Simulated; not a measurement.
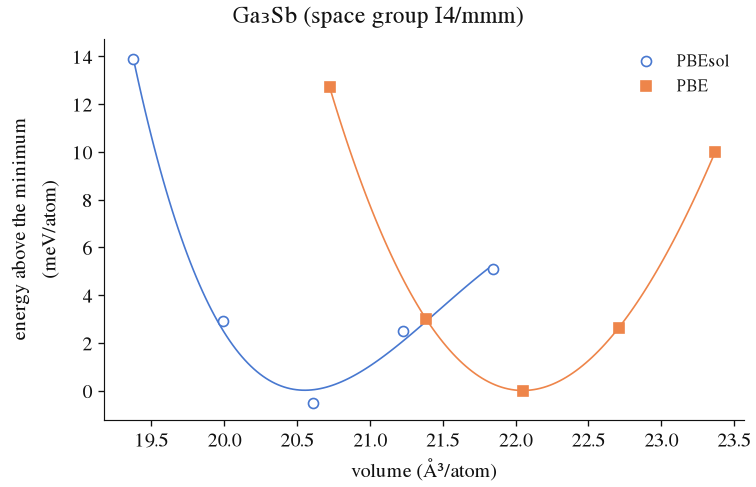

The picture above shows the energy above the minimum against volume, with one curve for each functional, for Ga₃Sb (space group I4/mmm).

Computed with an electronic-structure code: third-order Birch-Murnaghan fit to density functional energies at scaled volumes of the given relaxed cell, shape and atoms relaxed at each volume (as far as symmetry leaves them free); energies count from the fitted minimum; plane waves with PAW datasets, Γ-centred k mesh. All runs: no spin polarisation.

- wave cutoff: 420 eV
- k mesh: 14×14×14
- occupations: Gaussian
- smearing width: 0.1 eV

Tabulate the plotted points.

PBEsol:
| volume (Å³/atom) | energy above the minimum (meV/atom) |
| --- | --- |
| 19.372 | 13.9 |
| 19.990 | 2.9 |
| 20.608 | −0.5 |
| 21.226 | 2.5 |
| 21.845 | 5.1 |

PBE:
| volume (Å³/atom) | energy above the minimum (meV/atom) |
| --- | --- |
| 20.725 | 12.7 |
| 21.387 | 3.0 |
| 22.048 | 0.0 |
| 22.710 | 2.6 |
| 23.371 | 10.0 |

Limits of the calculation: pressure derivative unusual (PBEsol).

Time and hardware: 10 of the runs behind this (inputs of 4 atoms) took 33 s to 3.5 min of wall time each (median 36 s), on one thread of AMD EPYC 9R45 (Zen 5) or Intel Xeon 6975P-C (Granite Rapids). The hosts were shared, and the program was a development build.
